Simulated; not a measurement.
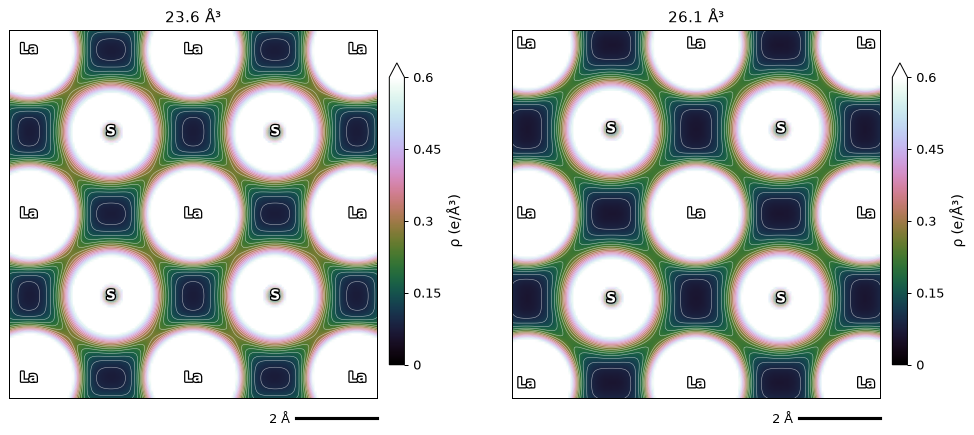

LaS. The valence pseudo-density of cells scaled evenly to different volumes (given per atom above each panel), on the (101) plane of each (indices in the axes of the cell below), at one length scale and on one colour scale.

All numbers below come from Kohn-Sham DFT of a periodic cell, r2SCANh, built-in PAW.

In a PAW calculation such maps are meaningful between the atoms, not at the nuclei.

The largest cell:

```
CELL_PARAMETERS angstrom
0.00000 2.96552 2.96552
2.96552 0.00000 2.96552
2.96552 2.96552 0.00000
ATOMIC_POSITIONS crystal
La 0.00000 0.00000 0.00000
S 0.50000 0.50000 0.50000
```

| volume (Å³/atom) | La–S contact in the plane (Å) | ρ at its midpoint (e/Å³) | pressure (GPa) | 
| --- | --- | --- | --- |
| 23.57 | 2.867 | 0.264 | 7.8 | 
| 25.08 | 2.927 | ? | ? | 
| 26.08 | 2.966 | 0.221 | −2.0 | 

Q: Estimate the missing row, and compare with the calculation.

A: Over the known rows ln ρ falls by 1.80 per Å of La–S distance (the line through the two), which gives 0.237 e/Å³ at 2.927 Å; the calculation gives 0.237 e/Å³. For the pressure, a straight line in volume between the neighbouring rows gives 1.9 GPa; the calculation gives 1.3, lower because pressure rises ever faster on compression.

Timing: 3 timed runs behind this (r2SCANh single point; inputs of 2 atoms) took 14 s of wall time each, on 2 threads of AMD EPYC 7B13 (Zen 3). Launch command: `dft run input.yaml --threads 2 --pin off --max-ram 5632MiB --backend cpu --events-out ev --progress --plain --runs-dir out`. The hosts were shared with other jobs. The program was a development build.
